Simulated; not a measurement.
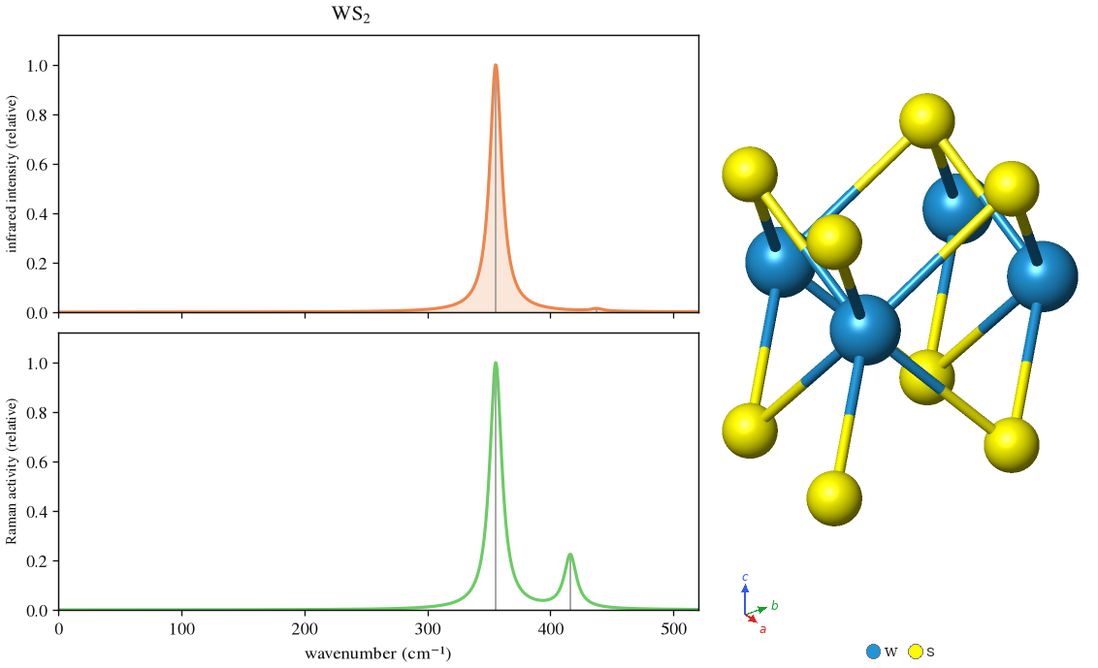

**Figure.** Infrared and Raman spectrum of the zone-centre phonons for WS₂, space group P-6m2 (No. 187). Lines are broadened by Lorentzians of 12 cm⁻¹ full width; each panel is scaled to its strongest line. These are zero-field (TO) frequencies; inactive modes don't show. The slab (repeated in the plane, vacuum cut away) is drawn beside the plot.

The strongest infrared line is at 355.6 cm⁻¹, and no other reaches 6 % of it. The strongest Raman line is at 355.6 cm⁻¹, followed by 416.2 (22 % of it). One level is active in both spectra, which rules out an inversion centre.

Calculation: static Raman activity and infrared intensity of zone-centre phonons of an insulator with atoms at rest in the given cell, summed over the level, zero field, imaginary frequencies are negative; plane waves with PAW datasets. Level: PBEsol, no spin polarisation.

wave cutoff 420 eV; k mesh 12×12×2; occupations fixed; pressure 0 GPa.

The given structure:
```xyz
3
Lattice="3.1457 0.0000 0.0000 -1.5728 2.7242 0.0000 0.0000 0.0000 16.9534" Properties=species:S:1:pos:R:3 pbc="T T T"
W     0.0000    1.8162    0.0000
S     1.5728    0.9081   15.3866
S     1.5728    0.9081    1.5668
```

Run time: the PBEsol phonon run behind this took 15 min of wall time on one thread of Intel Xeon Platinum 8175M (Skylake/Cascade Lake), with a peak memory of 1.7 GiB. Command: `dft run input.yaml --threads 1 --pin off --max-ram 3072MiB --backend cpu --events-out ev --progress --plain --runs-dir out`. The host was shared, so the time is rough. The program was a development build.
